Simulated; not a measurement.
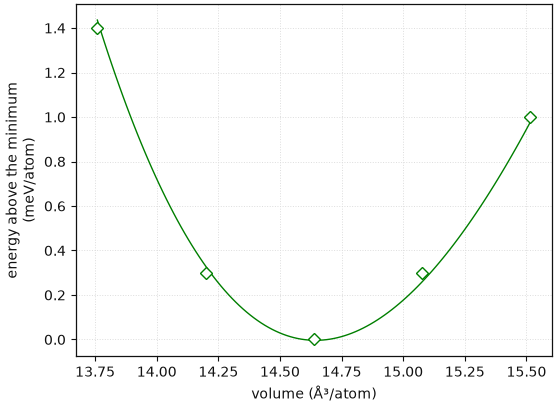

The figure shows the energy above the minimum against volume.

Method: third-order Birch-Murnaghan fit to density functional energies at scaled volumes of the given relaxed cell, shape and atoms relaxed at each volume (as far as symmetry leaves them free); energies count from the fitted minimum; plane waves with PAW datasets, Γ-centred k mesh. Level: r2SCAN, no spin polarisation.

For which of these solids was it computed?
A. CaMg₂N₂, P-3m1 (No. 164)
B. CO₂, Cmce (No. 64)
C. SnF₄, I4/mmm (No. 139)

Answer. B, CO₂: energy above the minimum from 0.0 meV/atom to 1.4 meV/atom, V0 14.64 Å³/atom, B0 7.19 GPa. The others give: CaMg₂N₂, energy above the minimum from 0.0 meV/atom to 18.0 meV/atom, V0 13.07 Å³/atom, B0 110 GPa; SnF₄, energy above the minimum from 0.0 meV/atom to 6.5 meV/atom, V0 13.08 Å³/atom, B0 34.8 GPa.

For CaMg₂N₂, limits of the calculation: odd k mesh can miss points on the zone edge.

For SnF₄, limits of the calculation: pressure derivative unusual.

Wall-clock times with 5 to 6 atoms in the input, where recorded: r2SCAN fixed-volume relaxation (12 runs), 33 to 70 s each; r2SCAN cell relaxation (3 runs), 62 to 80 s each. They ran on one thread of various Arm Neoverse processors. This isn't a like-for-like benchmark. The hosts were shared, and the program was a development build.
